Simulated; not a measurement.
RbFeS2, space group C2/c (No. 15), a = 7.286 Å, b = 11.827 Å, c = 5.477 Å, α = 90.00°, β = 112.00°, γ = 90.00°

| site | Wyckoff | x | y | z |
| --- | --- | --- | --- | --- |
| Fe | 4e | 0.5000 | 0.4973 | 0.2500 |
| Rb | 4e | 0.5000 | 0.8557 | 0.2500 |
| S | 8f | 0.1871 | 0.1043 | 0.0979 |

Source: the geometry relaxed with DFT, PAW plane waves, r2scan.

Describe the coordination of Fe.

Answer. FeS4: a slightly distorted tetrahedron (coordination number 4, S = 0.21; next best see-saw, S = 8.3). Bonds: 4 × Fe–S 2.23 Å. The next neighbour, not counted, lies at 2.74 Å.

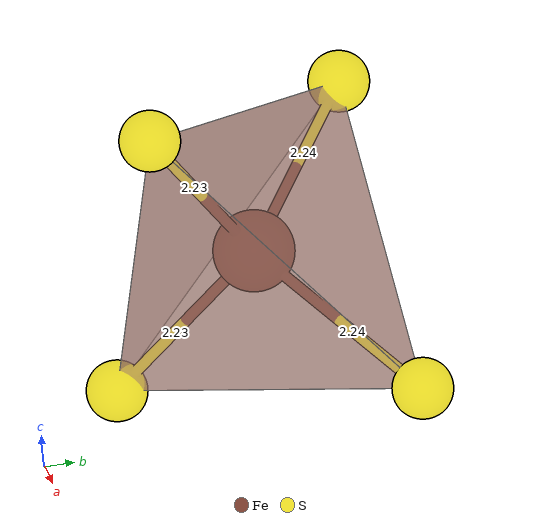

The polyhedron about Fe. Continuous shape measures are computed against ideal polyhedra (0 is ideal; above about 3 the distortion is strong).

Run time: the run behind this (8 atoms in its input) needed 98 s of wall time on 2 threads of Intel Xeon 6975P-C (Granite Rapids), with a peak memory of 1.2 GiB. The host was shared, and the program was a development build.
